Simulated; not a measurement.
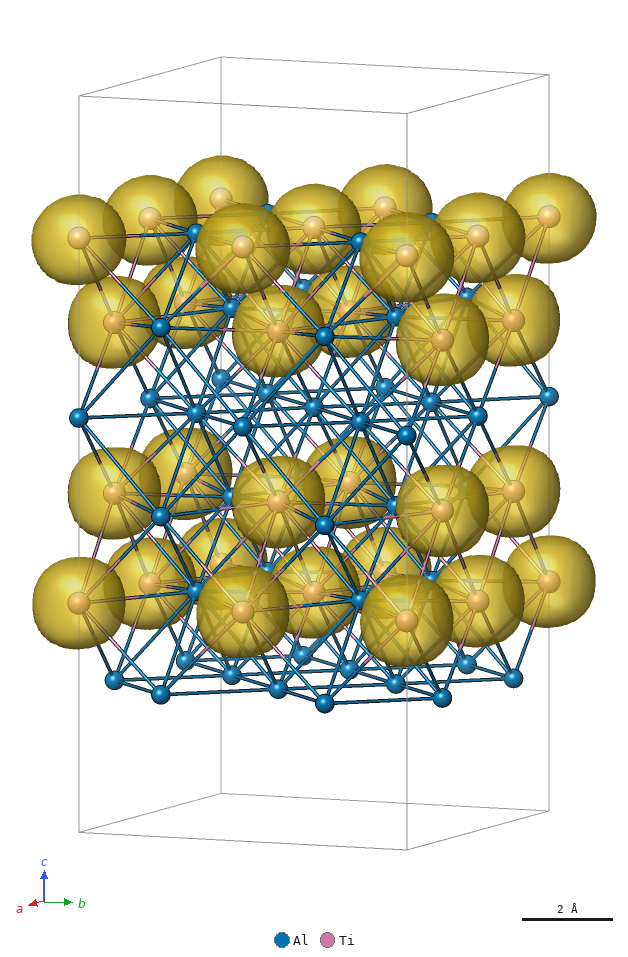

TiAl₂ (slab). Isosurface of the valence pseudo-density at 0.3 e/Å³ (yellow), seen slightly off an axis. Sticks mark near contacts.

Computed without spin polarisation.

Theory: DFT PBE, scalar-relativistic, plane waves, PAW.

The density is the valence pseudo-density of a PAW calculation; it isn't the true density close to the nuclei.

Input file:

```
crystal:
  lattice:
    - [3.9332707236, 0.0, 0.0]
    - [0.0, 4.0077470563, 0.0]
    - [0.0, 0.0, 25.2539179932]
  atoms:
    - { symbol: Al, position: [0.5, 0.0, 0.2969836206] }
    - { symbol: Al, position: [0.0, 0.5, 0.2969836206] }
    - { symbol: Ti, position: [0.0, 0.0, 0.37204342] }
    - { symbol: Al, position: [0.5, 0.5, 0.3801683822] }
    - { symbol: Al, position: [0.0, 0.5, 0.4543451381] }
    - { symbol: Ti, position: [0.5, 0.0, 0.4624701003] }
    - { symbol: Al, position: [0.0, 0.0, 0.5375298997] }
    - { symbol: Al, position: [0.5, 0.5, 0.5375298997] }
    - { symbol: Ti, position: [0.5, 0.0, 0.6125896991] }
    - { symbol: Al, position: [0.0, 0.5, 0.6207146613] }
    - { symbol: Al, position: [0.5, 0.5, 0.6948914172] }
    - { symbol: Ti, position: [0.0, 0.0, 0.7030163794] }
basis:
  ecutwfc: 420
kpoints:
  mp_grid: { grid: [9, 9, 1] }
hamiltonian:
  xc: pbe
scf:
  occupations: { method: gaussian, width: 0.1 }
output:
  forces: true
  eigenvalues: true
  write_density: true
  write_potential: true
  elf: true
  volumetric_format: npy
relax:
  adjacent_minimum: "off"
  f_tol: 0.02
  max_steps: 60
efield:
  axis: 3
  dipole_correction: true
  ramp_width: 0.04
```

Launched as:

```sh
dft run input.yaml --threads 1 --pin off --max-ram 2560MiB --backend cpu --events-out ev --progress --plain --runs-dir out
```

The fields are those of the relaxed geometry.

### Which contacts does the surface bridge?

At this value the density breaks into separate islands; it holds about 55 % of the electrons treated as valence (semicore included). It bridges none of the near contacts. It is pinched off along the shortest Al–Al (2.74 Å), Ti–Al (2.74 Å), Ti–Ti (2.89 Å) and Ti–Al (2.79 Å) contacts. On the grid the lowest density along these lines, outside the cores, is 0.23 e/Å³ (Al–Al, 2.74 Å), 0.23 e/Å³ (Ti–Al, 2.74 Å), 0.22 e/Å³ (Ti–Ti, 2.89 Å) and 0.21 e/Å³ (Ti–Al, 2.79 Å).

Cost: the PBE relaxation behind this (12 atoms in its input) took 8.6 min of wall time on one thread of Intel Xeon at 2.5 GHz (Skylake/Cascade Lake), with a peak memory of 0.74 GiB. The host was shared, and the program was a development build.
